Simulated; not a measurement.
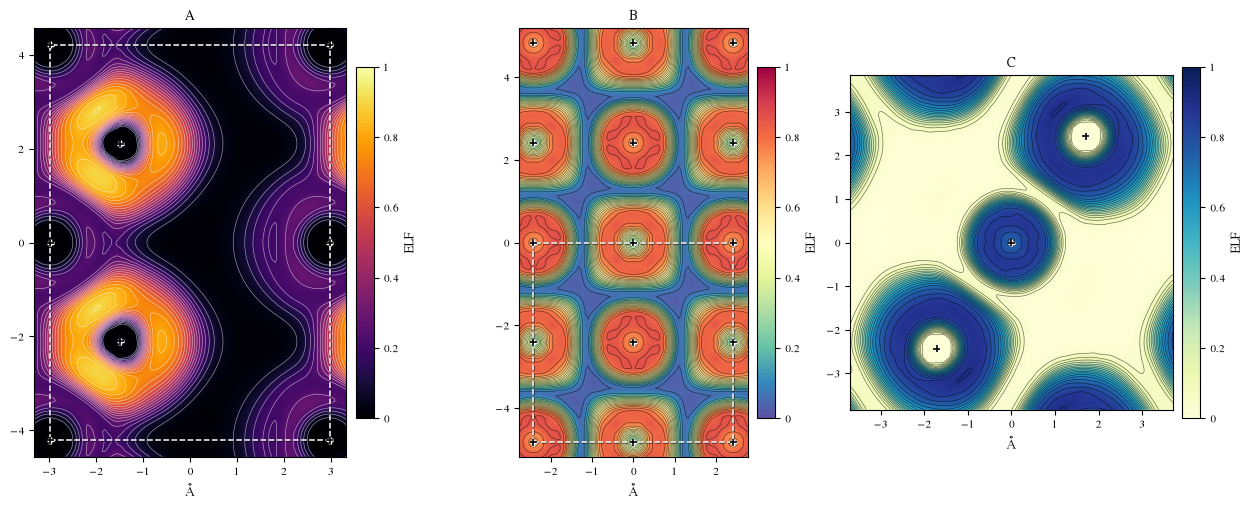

The electron localisation function of 3 systems, each on a plane through atoms (crosses mark nuclei in the plane).

All numbers below come from DFT PBE, scalar-relativistic, plane waves, PAW.

System 1: CaBr$_{2}$, the (001) plane of the conventional cell. Space group Pnnm.

```
Ca Br
1.0
     6.70951    0.00000    0.00000
     0.00000    6.96922    0.00000
     0.00000    0.00000    4.38714
Ca Br
2 4
Cartesian
  0.0000 0.0000 0.0000
  3.3548 3.4846 2.1936
  1.7119 2.4379 0.0000
  4.9976 4.5313 0.0000
  5.0666 1.0467 2.1936
  1.6429 5.9225 2.1936
```

System 2: CaO, the (010) plane of the conventional cell. Space group Fm-3m.

```
Ca O
1.0
     4.83092    0.00000    0.00000
     0.00000    4.83092    0.00000
     0.00000    0.00000    4.83092
Ca O
4 4
Direct
  0.00000 0.00000 0.00000
  0.50000 0.50000 0.00000
  0.50000 0.00000 0.50000
  0.00000 0.50000 0.50000
  0.50000 0.00000 0.00000
  0.00000 0.50000 0.00000
  0.00000 0.00000 0.50000
  0.50000 0.50000 0.50000
```

System 3: InP, the (110) plane of the conventional cell. Space group F-43m.

```xyz
8
Lattice="5.9601 0.0000 0.0000 0.0000 0.0000 -5.9601 0.0000 5.9601 0.0000" Properties=species:S:1:pos:R:3 pbc="T T T"
In    2.9800    0.0000   -2.9800
In    0.0000    2.9800   -2.9800
In    0.0000    0.0000    0.0000
In    2.9800    2.9800    0.0000
P     1.4900    1.4900   -4.4701
P     4.4701    4.4701   -4.4701
P     4.4701    1.4900   -1.4900
P     1.4900    4.4701   -1.4900
```

Question: Match each panel to its system.

Answer: Panel A is system 3, InP: the plane holds In and P. In–P (2.58 Å): the ELF peaks at about 0.90 in the valence shell of P, 0.8 Å from its nucleus, and is about 0.55 at the midpoint. Panel B is system 2, CaO: the plane holds Ca and O. Ca–O (2.42 Å): the ELF peaks at about 0.85 in the valence shell of O, 0.7 Å from its nucleus, and is about 0.10 at the midpoint (a largely ionic contact). Panel C is system 1, CaBr$_{2}$: the plane holds Ca and Br. Ca–Br (2.98 Å): the ELF is about 0.35 at the midpoint; a largely ionic contact.

Wall-clock times: PBE cell relaxation (2 atoms), 4.6 s on 2 threads; PBE single point (2 runs, 6 to 8 atoms), 8.3 to 12 s each on 1 to 2 threads. They ran on Arm Neoverse N1 or Arm Neoverse V2. Launch command of the longest: `dft run input.yaml --threads 1 --pin off --max-ram 2560MiB --backend cpu --events-out ev --progress --plain --runs-dir out`. The times give a sense of scale, and aren't a controlled comparison. The hosts were shared, so the times are rough. The program was a development build.
